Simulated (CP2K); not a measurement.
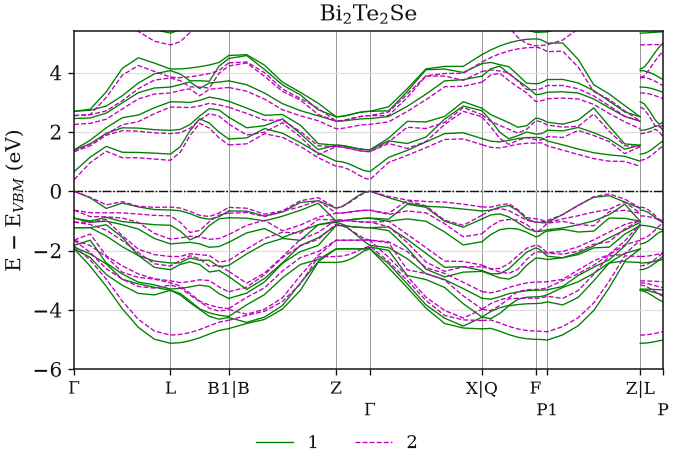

Band structures of Bi₂Te₂Se, space group R-3m (No. 166), 5 atoms in the primitive cell (a = 4.322 Å, c = 31.757 Å (hexagonal axes)), by two methods on the same cell. Each is counted from its own valence-band top.

Q: Which curve is which? The methods: LDA, r2SCAN.

A: 1 is r2SCAN; 2 is LDA. r2SCAN gives a gap of 0.66 eV along the path and LDA gives a gap of 0.39 eV along the path.

Settings. r2SCAN: POTENTIAL_UZH Bi GTH-SCAN-q5, Te GTH-SCAN-q6, Se GTH-SCAN-q6; TZVP-MOLOPT-SCAN-GTH basis, no spin polarisation, no spin-orbit coupling, 7×7×7 k mesh, Fermi-Dirac smearing of 0.05 eV (CP2K). LDA: GTH_POTENTIALS Bi GTH-PADE-q5, Te GTH-PADE-q6, Se GTH-PADE-q6; TZVP-MOLOPT-PBE-GTH basis, no spin polarisation, no spin-orbit coupling, 7×7×7 k mesh, Fermi-Dirac smearing of 0.026 eV (CP2K).

In reduced coordinates of the cell that was run, L is (0.5, 0, 0), B1 is (0.5, 0.176, −0.176), B is (0.824, 0.5, 0.176), Z is (0.5, 0.5, 0.5), X is (0.338, 0, −0.338), Q is (0.662, 0.338, 0), F is (0.5, 0.5, 0), P1 is (0.662, 0.662, 0.176) and P is (0.824, 0.338, 0.338). The basis of atomic orbitals isn't converged, which shifts gaps and empty levels. With spin-orbit coupling the bands at Γ invert, which makes this a topological insulator. The cell is a database's computed one. Spin-orbit coupling is left out, which matters for Bi, Te and Se.

Wall time of the runs with 5 atoms in the input: LDA band structure, 1.8 min on 4 MPI ranks of Arm Neoverse N1; r2SCAN band structure, 9.1 min on 2 threads of Arm Neoverse V1. Launch command of the longer: `OMP_NUM_THREADS=2 cp2k.psmp -i bi2te2se_bands.inp -o bi2te2se_bands.out`. This isn't a like-for-like benchmark. The hosts were shared with other jobs, which can slow a run.
